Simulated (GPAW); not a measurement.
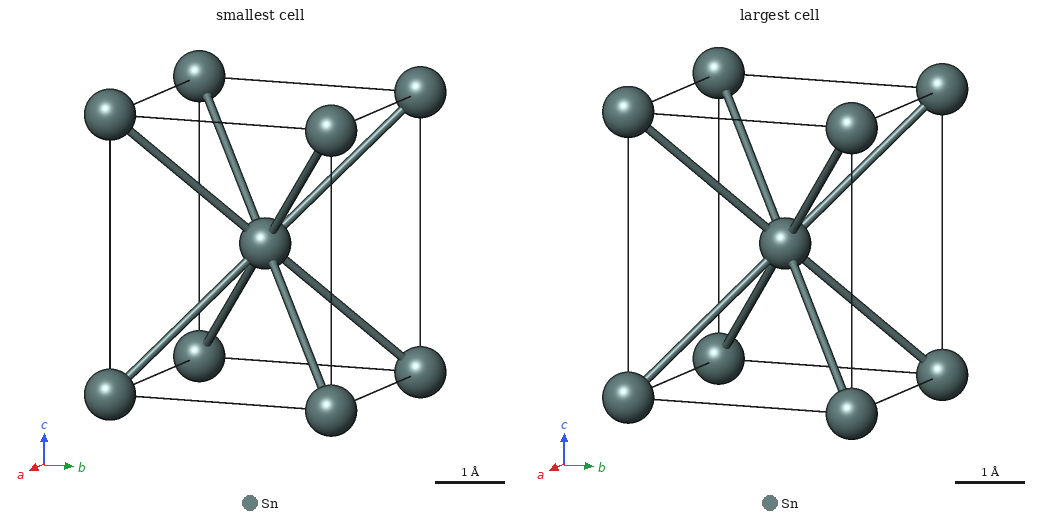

Sn, space group Immm (No. 71), relaxed (cell and atoms, zero pressure) with five choices of dispersion term on top of PBEsol; the smallest and the largest of the relaxed conventional cells are drawn to one scale (sticks follow a distance rule). The start was a structure listed in the Materials Project. This isn't the form of Sn at room conditions, which is tetragonal (white tin).

Alike in all runs: GPAW 26.7.0; functional PBEsol; potentials PAW data sets generated in the run's folder for this functional; cutoff 600 eV; k mesh 8 × 8 × 8 on the run's cell of 1 atom; occupations fermi-dirac, width 0.05 eV; no spin polarisation; no spin-orbit coupling. All runs are metallic.

| level | volume (Å³/atom) | a (Å) | b (Å) | c (Å) |
| --- | --- | --- | --- | --- |
| D3 | 25.81 | 3.248 | 3.505 | 4.534 |
| D3(BJ) | 24.97 | 3.435 | 3.494 | 4.159 |
| D3(BJ)-ATM | 25.08 | 3.435 | 3.501 | 4.172 |
| D4 | 25.44 | 3.453 | 3.511 | 4.197 |
| none | ? | ? | ? | ? |

### Fill in the row of none.

Volume 26.10 Å³/atom; a 3.483 Å; b 3.532 Å; c 4.244 Å. That is the largest volume of all.

### Order the levels by the relaxed volume, smallest first.

D3(BJ) (24.97 Å³/atom), D3(BJ)-ATM (25.08 Å³/atom), D4 (25.44 Å³/atom), D3 (25.81 Å³/atom), none (26.10 Å³/atom). Rows within a few tenths of a per cent can't be told apart.

Caveat: the grids may change between steps; the relaxed volumes lie -13 to -9 % from the starting cell; pairwise dispersion terms can overbind metals strongly.

Run times: 5 timed runs behind this took 3 to 5.3 min of wall time each (median 4 min), on one thread of Arm Neoverse V2. Among them: PBEsol cell relaxation, 3 min; PBEsol+D3(BJ) cell relaxation, 3 min; PBEsol+D3 cell relaxation, 4 min; PBEsol+D4 cell relaxation, 5.3 min. This isn't a like-for-like benchmark. The hosts were shared with other jobs, which can slow a run.
